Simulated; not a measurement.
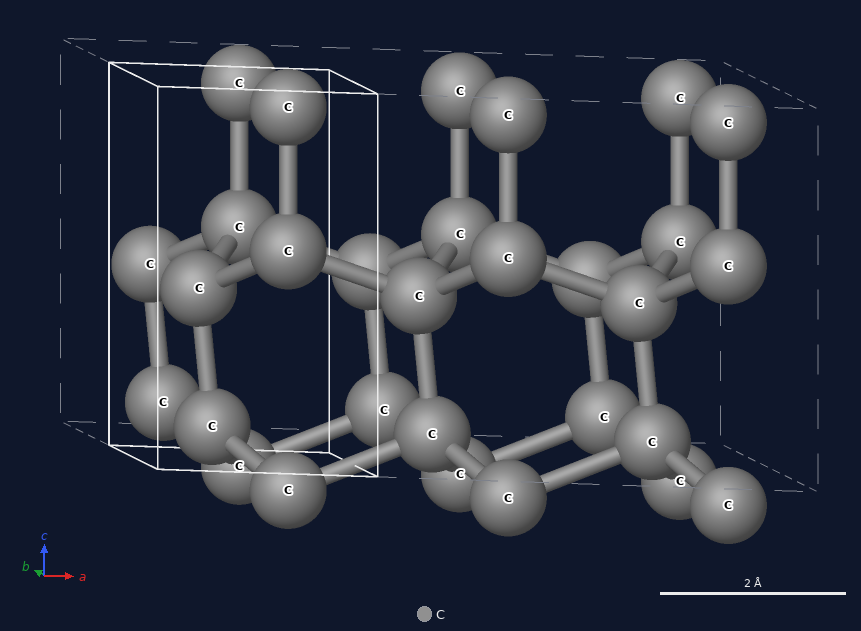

Shown here is a ball-and-stick view of the crystal, taken slightly off an axis. The picture spans 3×2×1 cells, one simulation cell being drawn with solid lines.

The program read this input:
```yaml
crystal:
  lattice:
    - [2.5031935029, 0.0, 0.0]
    - [-1.2515967514, 2.1678291641, 0.0]
    - [0.0, 0.0, 4.1688841719]
  atoms:
    - { symbol: C, position: [0.4027343659, 0.701367183, 0.0757948414] }
    - { symbol: C, position: [0.6666666667, 0.3333333333, 0.5627335268] }
    - { symbol: C, position: [0.3333333333, 0.6666666667, 0.4372664732] }
    - { symbol: C, position: [0.6666666667, 0.3333333333, 0.9372664732] }
basis:
  ecutwfc: 500
kpoints:
  mp_grid: { grid: [12, 12, 6] }
hamiltonian:
  xc: r2scan
scf:
  occupations: { method: gaussian, width: 0.05 }
output:
  forces: true
  stress: true
  eigenvalues: true
```
Run as:
```sh
dft run input.yaml --threads 1 --pin off --max-ram 2560MiB --backend cpu --events-out ev --progress --plain --runs-dir out
```

Electronic-structure method: DFT r2SCAN, scalar-relativistic, plane waves, PAW. Parameters: a cutoff energy of 500 eV, a 12×12×6 k-point grid, Gaussian smearing of 0.05 eV, no spin polarisation.

What does the calculation say: metal or gapped?

Answer. A semiconductor at this level, with a gap of 1.38 eV on the k-mesh (the true edges may lie between mesh points, so the gap can be somewhat smaller).

Which way would the volume go on relaxing?

Answer. The computed pressure is 3.3 GPa (compressed: it would expand). The stress isn't hydrostatic: its largest component is 4.3 GPa in size.

Provenance: an entry, possibly a prediction, of the Crystallography Open Database. The cell was then strained or its atoms displaced on purpose. A calculation with the program used it as input.

At this level of theory the run's own cell isn't at rest (force components up to 3.7 eV/Å), so its distances can differ from those at equilibrium, the more so the softer the solid.

Time and hardware: the r2SCAN single point behind this (4 atoms in its input) took 16 s of wall time on one thread of Arm Neoverse V1, with a peak memory of 0.41 GiB. The host was shared with other jobs. The program was a development build.
